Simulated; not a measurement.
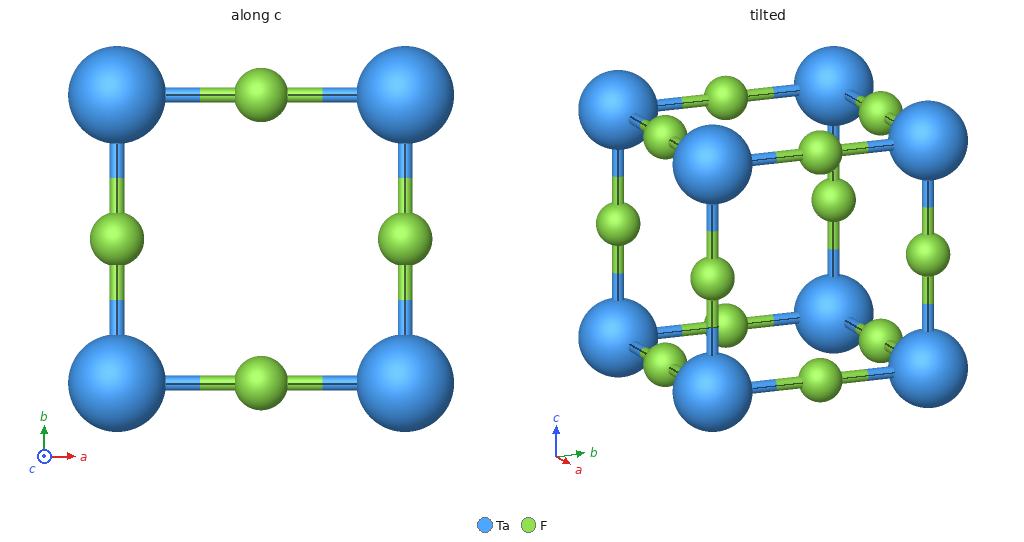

This ball-and-stick model is shown along the c axis and slightly off an axis. One conventional unit cell is framed, with atoms on its boundary repeated.

TaF₃, space group Pm-3m (No. 221), a = 3.90 Å, b = 3.90 Å, c = 3.90 Å, α = 90.00°, β = 90.00°, γ = 90.00°.

Setup: DFT PBEsol, scalar-relativistic, plane waves, PAW; cutoff 420 eV, k-grid 12×12×12, Gaussian smearing of 0.15 eV, no spin polarisation.

**Is the electronic structure metallic or gapped?**

No gap: in this calculation bands cross the Fermi level.

**What is the computed pressure?**

The computed pressure is 20.4 GPa (compressed: it would expand).

Its origin is a structure as deposited in the Crystallography Open Database. Earlier steps of the study may have refined or changed the cell and positions. It was run through an electronic-structure code as a DFT input.

At this level of theory the cell isn't at rest (compressed, at 20 GPa), so its distances can differ from those at equilibrium, the more so the softer the solid.

Timing: a run of the PBEsol single point behind this (4 atoms in its input) took 8.6 s on one thread of Arm Neoverse V1, with a peak memory of 0.35 GiB. Launch command: `dft run input.yaml --threads 1 --pin off --max-ram 2560MiB --backend cpu --events-out ev --progress --plain --runs-dir out`. The host was shared, and the program was a development build.
